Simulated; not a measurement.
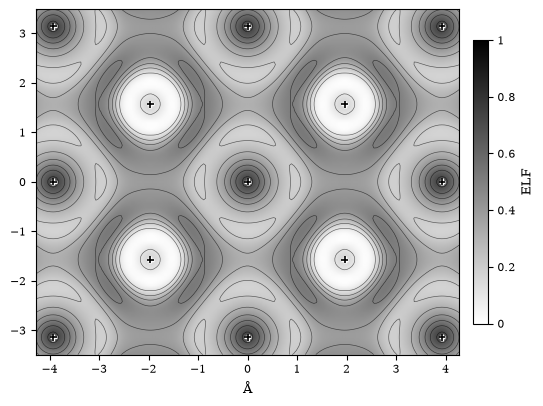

The ELF on a plane through atoms (crosses mark nuclei in the plane).

The calculation used Kohn-Sham DFT of a periodic cell, PBEsol, built-in PAW.

Candidates:
A. MgO2, a = 3.27 Å, b = 3.27 Å, c = 10.69 Å, α = 90.00°, β = 90.00°, γ = 120.00°. Space group R-3m; a structure from a database of computed crystals, not necessarily the ambient phase; not relaxed (largest force 0.5 eV/Å); computed pressure about −11 GPa in this cell.
B. EuZn2P2, a = 4.04 Å, b = 4.04 Å, c = 6.86 Å, α = 90.00°, β = 90.00°, γ = 120.00°. Space group P-3m1; a structure from a database of computed crystals, not necessarily the ambient phase; no Hubbard U on the f states and no spin–orbit coupling; spin-polarised.
C. AlNi, a = 3.93 Å, b = 3.96 Å, c = 3.14 Å, α = 90.00°, β = 90.00°, γ = 90.00°. Space group Cmmm; a structure from a database of computed crystals, not necessarily the ambient phase; computed pressure about −6 GPa in this cell; the program warned that a starting moment wasn't kept; spin-polarised, but the moments vanished.

Which candidate gave the map?

Answer. Candidate C: AlNi on the (010) plane of the conventional cell, which holds Ni and Al. Al–Ni (2.51 Å): the ELF is about 0.40 at the midpoint.

Timing: 3 timed runs behind this (PBEsol single point; inputs of 2 to 5 atoms) needed 2.7 to 17 s of wall time each, on one thread of Intel Xeon at 2.3 GHz. Launch command: `dft run input.yaml --threads 1 --pin off --max-ram 3584MiB --backend cpu --events-out ev --progress --plain --runs-dir out`. The hosts were shared, and the program was a development build.
